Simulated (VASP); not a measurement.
# CaZn₅: geometry relaxation (part 2 of 2)

Continued. System: CaZn₅ (P-1, 6 atoms in the cell). Method: Kohn-Sham DFT of a periodic cell, PBE, VASP PAW PBE potentials, recommended (VASP 6.6.1); cutoff 520 eV, 5×5×5 k-mesh, methfessel-paxton of 0.2 eV, non-collinear spins. The structure derives from a Materials Project entry. The run did not end well. It belongs to a series of runs on one base structure; here: cell strained at random at fixed volume.

Geometry of the input (Å; fractional positions):
```
5.3993  -0.0045  -0.0284
-2.7035  4.3867  0.0105
-0.0225  -0.0034  4.3219
Zn 0.6667  0.3333  -0.0000
Zn 0.3333  0.6667  -0.0000
Zn 0.0000  0.5000  0.5000
Zn 0.5000  0.5000  0.5000
Zn 0.5000  -0.0000  0.5000
Ca 0.0000  0.0000  0.0000
```

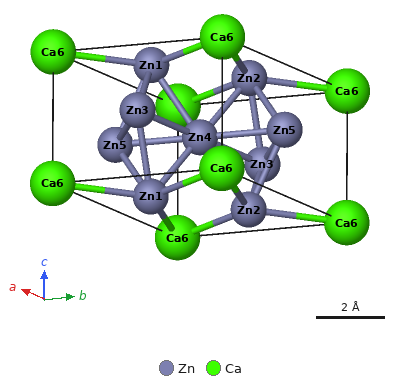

The structure as given in the input (ball-and-stick view of the cell of the calculation, seen at an oblique angle; atoms are numbered from 1 in the order of the input).

**Parts of OUTCAR, continued**
```
 k-point     2 :       0.2000   -0.0000    0.0000
  band No.  band energies     occupation
      1     -37.7165      1.00000
      2     -37.7165      1.00000
      3     -18.8059      1.00000
      4     -18.8059      1.00000
      5     -18.7907      1.00000
      6     -18.7907      1.00000
      7     -18.7299      1.00000
      8     -18.7299      1.00000
      9      -6.4054      1.00000
     10      -6.4054      1.00000
     11      -5.0656      1.00000
     12      -5.0656      1.00000
     13      -4.8860      1.00000
     14      -4.8860      1.00000
     15      -4.8785      1.00000
     16      -4.8785      1.00000
     17      -4.8253      1.00000
     18      -4.8253      1.00000
     19      -4.7535      1.00000
     20      -4.7535      1.00000
     21      -4.7379      1.00000
     22      -4.7379      1.00000
     23      -4.6562      1.00000
     24      -4.6562      1.00000
     25      -4.5907      1.00000
     26      -4.5907      1.00000
     27      -4.5304      1.00000
     28      -4.5304      1.00000
     29      -4.4851      1.00000
     30      -4.4851      1.00000
     31      -4.4506      1.00000
     32      -4.4506      1.00000
     33      -4.4206      1.00000
     34      -4.4206      1.00000
     35      -4.2830      1.00000
     36      -4.2830      1.00000
     37      -4.2140      1.00000
     38      -4.2140      1.00000
     39      -4.1738      1.00000
     40      -4.1738      1.00000
     41      -4.1317      1.00000
     42      -4.1316      1.00000
     43      -4.0895      1.00000
     44      -4.0895      1.00000
     45      -4.0116      1.00000
     46      -4.0116      1.00000
     47      -3.9990      1.00000
     48      -3.9990      1.00000
     49      -3.9710      1.00000
     50      -3.9710      1.00000
     51      -3.9436      1.00000
     52      -3.9436      1.00000
     53      -3.9082      1.00000
     54      -3.9082      1.00000
     55      -3.7435      1.00000
     56      -3.7435      1.00000
     57      -3.6998      1.00000
     58      -3.6998      1.00000
     59      -3.6485      1.00000
     60      -3.6485      1.00000
     61      -1.6144      1.00000
     62      -1.6144      1.00000
     63       0.7839      1.00000
     64       0.7839      1.00000
     65       1.5289      1.00000
     66       1.5289      1.00000
     67       1.7876      1.00000
     68       1.7876      1.00000
     69       2.9372      1.00021
     70       2.9373      1.00020
     71       3.5233     -0.00597
     72       3.5233     -0.00596
     73       3.7527     -0.00002
     74       3.7527     -0.00002
     75       6.1331     -0.00000
     76       6.1331     -0.00000
     77       6.5038     -0.00000
     78       6.5038     -0.00000
     79       6.6442     -0.00000
     80       6.6442     -0.00000
     81       6.8811     -0.00000
     82       6.8811     -0.00000

 k-point     3 :      -0.2000    0.0000    0.0000
  band No.  band energies     occupation
      1     -37.7165      1.00000
      2     -37.7165      1.00000
      3     -18.8059      1.00000
      4     -18.8059      1.00000
      5     -18.7907      1.00000
      6     -18.7907      1.00000
      7     -18.7299      1.00000
      8     -18.7299      1.00000
      9      -6.4054      1.00000
     10      -6.4054      1.00000
     11      -5.0656      1.00000
     12      -5.0656      1.00000
     13      -4.8860      1.00000
     14      -4.8860      1.00000
     15      -4.8785      1.00000
     16      -4.8785      1.00000
     17      -4.8253      1.00000
     18      -4.8253      1.00000
     19      -4.7535      1.00000
     20      -4.7535      1.00000
     21      -4.7379      1.00000
     22      -4.7379      1.00000
     23      -4.6562      1.00000
     24      -4.6562      1.00000
     25      -4.5907      1.00000
     26      -4.5907      1.00000
     27      -4.5304      1.00000
     28      -4.5304      1.00000
     29      -4.4851      1.00000
     30      -4.4851      1.00000
     31      -4.4506      1.00000
     32      -4.4506      1.00000
     33      -4.4206      1.00000
     34      -4.4206      1.00000
     35      -4.2830      1.00000
     36      -4.2830      1.00000
     37      -4.2140      1.00000
     38      -4.2140      1.00000
     39      -4.1738      1.00000
     40      -4.1738      1.00000
     41      -4.1317      1.00000
     42      -4.1316      1.00000
     43      -4.0895      1.00000
     44      -4.0895      1.00000
     45      -4.0116      1.00000
     46      -4.0116      1.00000
     47      -3.9990      1.00000
     48      -3.9990      1.00000
     49      -3.9710      1.00000
     50      -3.9710      1.00000
     51      -3.9436      1.00000
     52      -3.9436      1.00000
     53      -3.9082      1.00000
     54      -3.9082      1.00000
     55      -3.7435      1.00000
     56      -3.7435      1.00000
     57      -3.6998      1.00000
     58      -3.6998      1.00000
     59      -3.6485      1.00000
     60      -3.6485      1.00000
     61      -1.6144      1.00000
     62      -1.6144      1.00000
     63       0.7839      1.00000
     64       0.7839      1.00000
     65       1.5289      1.00000
     66       1.5289      1.00000
     67       1.7876      1.00000
     68       1.7876      1.00000
     69       2.9372      1.00021
     70       2.9373      1.00020
     71       3.5233     -0.00597
     72       3.5233     -0.00596
     73       3.7527     -0.00002
     74       3.7527     -0.00002
     75       6.1331     -0.00000
     76       6.1331     -0.00000
     77       6.5038     -0.00000
     78       6.5038     -0.00000
     79       6.6442     -0.00000
     80       6.6442     -0.00000
     81       6.8811     -0.00000
     82       6.8811     -0.00000

 k-point     4 :       0.4000   -0.0000    0.0000
  band No.  band energies     occupation
      1     -37.7164      1.00000
      2     -37.7164      1.00000
      3     -18.8099      1.00000
      4     -18.8099      1.00000
      5     -18.7934      1.00000
      6     -18.7934      1.00000
      7     -18.7298      1.00000
      8     -18.7298      1.00000
      9      -5.8902      1.00000
     10      -5.8902      1.00000
     11      -4.9320      1.00000
     12      -4.9320      1.00000
     13      -4.8844      1.00000
     14      -4.8843      1.00000
     15      -4.8788      1.00000
     16      -4.8787      1.00000
     17      -4.7777      1.00000
     18      -4.7777      1.00000
     19      -4.7195      1.00000
     20      -4.7195      1.00000
     21      -4.7129      1.00000
     22      -4.7129      1.00000
     23      -4.6730      1.00000
     24      -4.6730      1.00000
     25      -4.6624      1.00000
     26      -4.6624      1.00000
     27      -4.5786      1.00000
     28      -4.5786      1.00000
     29      -4.4397      1.00000
     30      -4.4397      1.00000
     31      -4.4376      1.00000
     32      -4.4376      1.00000
     33      -4.2195      1.00000
     34      -4.2195      1.00000
     35      -4.2139      1.00000
     36      -4.2138      1.00000
     37      -4.1492      1.00000
     38      -4.1492      1.00000
     39      -4.1237      1.00000
     40      -4.1237      1.00000
     41      -4.0838      1.00000
     42      -4.0838      1.00000
     43      -4.0619      1.00000
     44      -4.0619      1.00000
     45      -4.0343      1.00000
     46      -4.0342      1.00000
     47      -4.0315      1.00000
     48      -4.0315      1.00000
     49      -4.0082      1.00000
     50      -4.0082      1.00000
     51      -3.9675      1.00000
     52      -3.9675      1.00000
     53      -3.9573      1.00000
     54      -3.9573      1.00000
     55      -3.9356      1.00000
     56      -3.9356      1.00000
     57      -3.9074      1.00000
     58      -3.9074      1.00000
     59      -3.6481      1.00000
     60      -3.6481      1.00000
     61      -3.1284      1.00000
     62      -3.1283      1.00000
     63       0.4456      1.00000
     64       0.4456      1.00000
     65       1.0424      1.00000
     66       1.0424      1.00000
     67       2.3652      1.00000
     68       2.3653      1.00000
     69       3.8418     -0.00000
     70       3.8418     -0.00000
     71       4.7254     -0.00000
     72       4.7255     -0.00000
     73       4.8679     -0.00000
     74       4.8679     -0.00000
     75       5.0295     -0.00000
     76       5.0295     -0.00000
     77       6.2205     -0.00000
     78       6.2205     -0.00000
     79       6.2383     -0.00000
     80       6.2383     -0.00000
     81       6.6705     -0.00000
     82       6.6705     -0.00000

 k-point     5 :      -0.4000    0.0000   -0.0000
  band No.  band energies     occupation
      1     -37.7164      1.00000
      2     -37.7164      1.00000
      3     -18.8099      1.00000
      4     -18.8099      1.00000
      5     -18.7934      1.00000
      6     -18.7934      1.00000
      7     -18.7298      1.00000
      8     -18.7298      1.00000
      9      -5.8902      1.00000
     10      -5.8902      1.00000
     11      -4.9320      1.00000
     12      -4.9320      1.00000
     13      -4.8844      1.00000
     14      -4.8843      1.00000
     15      -4.8788      1.00000
     16      -4.8787      1.00000
     17      -4.7777      1.00000
     18      -4.7777      1.00000
     19      -4.7195      1.00000
     20      -4.7195      1.00000
     21      -4.7129      1.00000
     22      -4.7129      1.00000
     23      -4.6730      1.00000
     24      -4.6730      1.00000
     25      -4.6624      1.00000
     26      -4.6624      1.00000
     27      -4.5786      1.00000
     28      -4.5786      1.00000
     29      -4.4397      1.00000
     30      -4.4397      1.00000
     31      -4.4376      1.00000
     32      -4.4376      1.00000
     33      -4.2195      1.00000
     34      -4.2195      1.00000
     35      -4.2139      1.00000
     36      -4.2138      1.00000
     37      -4.1492      1.00000
     38      -4.1492      1.00000
     39      -4.1237      1.00000
     40      -4.1237      1.00000
     41      -4.0838      1.00000
     42      -4.0838      1.00000
     43      -4.0619      1.00000
     44      -4.0619      1.00000
     45      -4.0343      1.00000
     46      -4.0342      1.00000
     47      -4.0315      1.00000
     48      -4.0315      1.00000
     49      -4.0082      1.00000
     50      -4.0082      1.00000
     51      -3.9675      1.00000
     52      -3.9675      1.00000
     53      -3.9573      1.00000
     54      -3.9573      1.00000
     55      -3.9356      1.00000
     56      -3.9356      1.00000
     57      -3.9074      1.00000
     58      -3.9074      1.00000
     59      -3.6481      1.00000
     60      -3.6481      1.00000
     61      -3.1284      1.00000
     62      -3.1283      1.00000
     63       0.4456      1.00000
     64       0.4456      1.00000
     65       1.0424      1.00000
     66       1.0424      1.00000
     67       2.3652      1.00000
     68       2.3653      1.00000
     69       3.8418     -0.00000
     70       3.8418     -0.00000
     71       4.7254     -0.00000
     72       4.7255     -0.00000
     73       4.8679     -0.00000
     74       4.8679     -0.00000
     75       5.0295     -0.00000
     76       5.0295     -0.00000
     77       6.2205     -0.00000
     78       6.2205     -0.00000
     79       6.2383     -0.00000
     80       6.2383     -0.00000
     81       6.6705     -0.00000
     82       6.6705     -0.00000

 [... the levels of 18 k-points are left out ...]

 k-point    24 :      -0.2000    0.4000   -0.0000
  band No.  band energies     occupation
      1     -37.7164      1.00000
      2     -37.7164      1.00000
      3     -18.8115      1.00000
      4     -18.8115      1.00000
      5     -18.7917      1.00000
      6     -18.7917      1.00000
      7     -18.7298      1.00000
      8     -18.7298      1.00000
      9      -5.9654      1.00000
     10      -5.9653      1.00000
     11      -4.9205      1.00000
     12      -4.9205      1.00000
     13      -4.8524      1.00000
     14      -4.8524      1.00000
     15      -4.8399      1.00000
     16      -4.8399      1.00000
     17      -4.7696      1.00000
     18      -4.7696      1.00000
     19      -4.7569      1.00000
     20      -4.7569      1.00000
     21      -4.7168      1.00000
     22      -4.7168      1.00000
     23      -4.7058      1.00000
     24      -4.7058      1.00000
     25      -4.6326      1.00000
     26      -4.6326      1.00000
     27      -4.5662      1.00000
     28      -4.5662      1.00000
     29      -4.5224      1.00000
     30      -4.5223      1.00000
     31      -4.4064      1.00000
     32      -4.4064      1.00000
     33      -4.2815      1.00000
     34      -4.2815      1.00000
     35      -4.2215      1.00000
     36      -4.2215      1.00000
     37      -4.1904      1.00000
     38      -4.1904      1.00000
     39      -4.1218      1.00000
     40      -4.1218      1.00000
     41      -4.0833      1.00000
     42      -4.0833      1.00000
     43      -4.0704      1.00000
     44      -4.0704      1.00000
     45      -4.0345      1.00000
     46      -4.0345      1.00000
     47      -4.0269      1.00000
     48      -4.0269      1.00000
     49      -4.0216      1.00000
     50      -4.0216      1.00000
     51      -3.9925      1.00000
     52      -3.9925      1.00000
     53      -3.9416      1.00000
     54      -3.9416      1.00000
     55      -3.9016      1.00000
     56      -3.9016      1.00000
     57      -3.8915      1.00000
     58      -3.8915      1.00000
     59      -3.6470      1.00000
     60      -3.6470      1.00000
     61      -2.6174      1.00000
     62      -2.6174      1.00000
     63      -0.5235      1.00000
     64      -0.5234      1.00000
     65       2.2938      1.00000
     66       2.2938      1.00000
     67       2.5140      1.00012
     68       2.5140      1.00012
     69       2.9768      0.93931
     70       2.9768      0.93927
     71       4.0157     -0.00000
     72       4.0158     -0.00000
     73       4.9347     -0.00000
     74       4.9347     -0.00000
     75       5.2874     -0.00000
     76       5.2874     -0.00000
     77       6.0712     -0.00000
     78       6.0712     -0.00000
     79       6.7918     -0.00000
     80       6.7918     -0.00000
     81       7.0810     -0.00000
     82       7.0810     -0.00000

 [... further k-points ...]

 [bands above 82 left out]

------------------------ aborting loop because EDIFF is reached ----------------------------------------

  FORCE on cell =-STRESS in cart. coord.  units (eV):
  Direction    XX          YY          ZZ          XY          YZ          ZX
  --------------------------------------------------------------------------------------
  -------------------------------------------------------------------------------------
  Total        1.3507296      3.7580836      1.0211549      0.0179493      0.0400995      0.2871950
  in kB       21.1530054     58.8532022     15.9917244      0.2810930      0.6279750      4.4975975
  external PRESSURE =      31.9993107 kB  Pullay stress =       0.0000000 kB

 VOLUME and BASIS-vectors are now :
 -----------------------------------------------------------------------------
  energy-cutoff  :      520.00
  volume of cell :      102.31
      direct lattice vectors                 reciprocal lattice vectors
     5.399289000 -0.004454000 -0.028410000     0.185309319  0.114203842  0.001052559
    -2.703502000  4.386657000  0.010481000     0.000189097  0.228080138  0.000180308
    -0.022454000 -0.003398000  4.321850000     0.001217686  0.000197606  0.231388876

 POSITION                                       TOTAL-FORCE (eV/Angst)
 -----------------------------------------------------------------------------------
      2.69836      1.45925     -0.01545         0.002492     -0.162235      0.001370
     -0.00257      2.92295     -0.00248        -0.002492      0.162236     -0.001370
     -1.36298      2.19163      2.16617        -0.000000     -0.000001      0.000000
      1.33667      2.18940      2.15196        -0.000000     -0.000002     -0.000000
      2.68842     -0.00393      2.14672         0.000000      0.000002      0.000000
      0.00000      0.00000      0.00000         0.000001     -0.000001     -0.000000
 -----------------------------------------------------------------------------------
    total drift:                                0.000001      0.000003      0.000000

  FREE ENERGIE OF THE ION-ELECTRON SYSTEM (eV)
  ---------------------------------------------------
  free  energy   TOTEN  =        -8.6803427681 eV

  energy  without entropy=       -8.6779641472  energy(sigma->0) =       -8.67954989

--------------------------------------- Ionic step        2  -------------------------------------------

 number of electron      70.0000015 magnetization      -0.0000069      0.0000015      0.0000069

 number of electron      70.0000015 magnetization       0.0000000      0.0000003      0.0000001

 number of electron      70.0000015 magnetization       0.0000006     -0.0000001     -0.0000006

 Free energy of the ion-electron system (eV)
  ---------------------------------------------------
  ext. energy  EPLUGINS =         0.00000000
  ---------------------------------------------------
  free energy    TOTEN  =        -8.68259070 eV

  energy without entropy =       -8.68009445  energy(sigma->0) =       -8.68175861

------------------------ aborting loop because hard stop was set ---------------------------------------

 total charge

# of ion       s       p       d       tot
------------------------------------------
    1        0.621   0.487   9.709  10.817
    2        0.621   0.487   9.709  10.817
    3        0.607   0.493   9.709  10.809
    4        0.607   0.492   9.709  10.808
    5        0.613   0.527   9.709  10.849
    6        2.041   5.850   0.287   8.178
--------------------------------------------------
tot          5.109   8.335  48.834  62.278

 magnetization (x)

# of ion       s       p       d       tot
------------------------------------------
    1        0.000   0.000  -0.000   0.000
    2        0.000   0.000  -0.000   0.000
    3        0.000   0.000   0.000   0.000
    4        0.000   0.000   0.000   0.000
    5       -0.000  -0.000   0.000  -0.000
    6       -0.000  -0.000   0.000  -0.000
--------------------------------------------------
tot         -0.000   0.000   0.000   0.000

 magnetization (y)

# of ion       s       p       d       tot
------------------------------------------
    1       -0.000  -0.000   0.000   0.000
    2        0.000  -0.000  -0.000  -0.000
    3       -0.000  -0.000  -0.000  -0.000
    4       -0.000   0.000   0.000   0.000
    5        0.000   0.000  -0.000   0.000
    6        0.000  -0.000  -0.000  -0.000
--------------------------------------------------
tot         -0.000  -0.000  -0.000  -0.000

 magnetization (z)

# of ion       s       p       d       tot
------------------------------------------
    1       -0.000  -0.000  -0.000  -0.000
    2        0.000   0.000  -0.000   0.000
    3       -0.000   0.000   0.000   0.000
    4       -0.000  -0.000  -0.000  -0.000
    5        0.000   0.000  -0.000  -0.000
    6        0.000   0.000  -0.000  -0.000
--------------------------------------------------
tot          0.000  -0.000  -0.000  -0.000
```

Run time: the PBE relaxation behind this (6 atoms in its input) was stopped at its time limit after 26 min of wall time on one MPI rank of Intel Xeon 6975P-C (Granite Rapids). Launch command: `mpirun -np 1 vasp_ncl > vasp.out`. The host was shared with other jobs.
